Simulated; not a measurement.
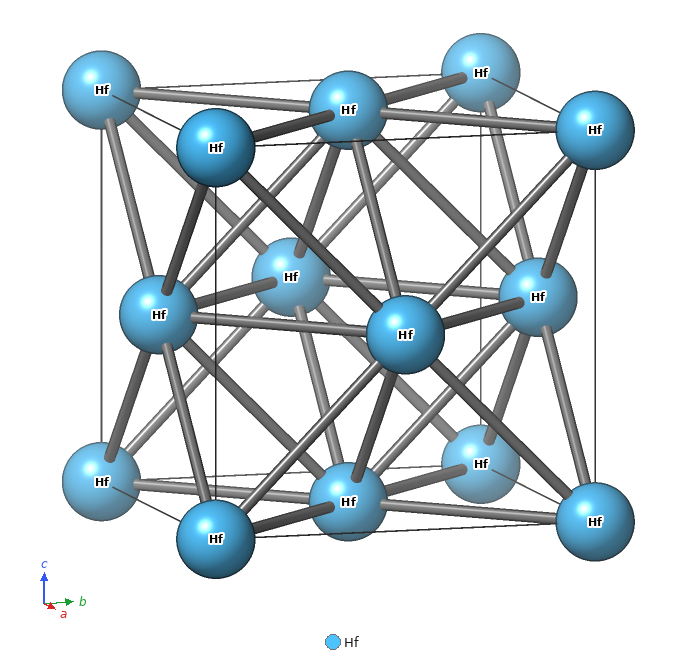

Drawn in the ball-and-stick manner and seen slightly off an axis. Lines trace the edges of the conventional unit cell.

Question: How many atoms are there in one cell?

Answer: 4 (hafnium), counting shared atoms by their share.

Question: Give the prototype.

Answer: Face-centred cubic (Cu type).

Question: What kind of network do the bonds form?

Answer: The bonds build a three-dimensional framework.

The structure was taken from a structure based on an entry of the Crystallography Open Database. The cell was then strained or its atoms displaced on purpose. It was run through an electronic-structure code as a DFT input.

At this level of theory the cell isn't at rest (compressed, at 7 GPa), so its distances can differ from those at equilibrium, the more so the softer the solid.

Timing: the r2SCAN single point behind this needed 4.7 s of wall time on one thread of Intel Xeon Platinum 8488C (Sapphire Rapids). The host was shared, and the program was a development build.
